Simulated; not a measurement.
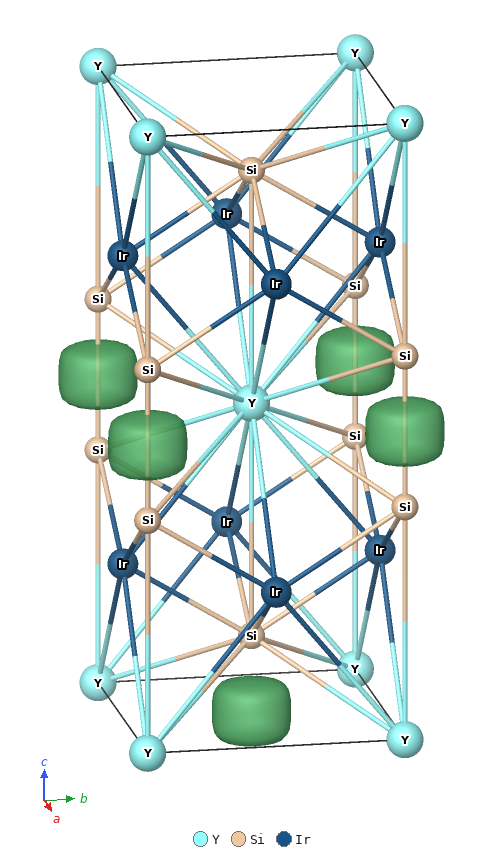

The picture shows: YSi2Ir2. Isosurface of the ELF at 0.75 (green), seen slightly off an axis. Core shells and regions of very low density are left out. Sticks mark near contacts.

Space group I4/mmm; computed without spin polarisation.

Theory: DFT r2SCAN, scalar-relativistic, plane waves, PAW.

Question: What do the ELF domains correspond to?

Answer: At this value the surface marks out two regions between bonded Si–Si atoms, counted in one cell of 10 atoms. Regions shared between cells count once. Profiles from the grid: Si–Ir (2.39 Å): the ELF peaks at about 0.65 in the valence shell of Si, 0.9 Å from its nucleus, and is about 0.45 at the midpoint. Si–Si (2.43 Å): the ELF peaks at about 0.90 between the atoms.

Question: Does the calculation give a band gap?

Answer: It has no gap at the Fermi level at this level of theory.

The r2SCAN cell relaxation behind this (5 atoms in its input) needed 2.7 min of wall time on 2 threads of Intel Xeon at 2.5 GHz (Skylake/Cascade Lake), with a peak memory of 1.1 GiB. The host was shared, and the program was a development build.
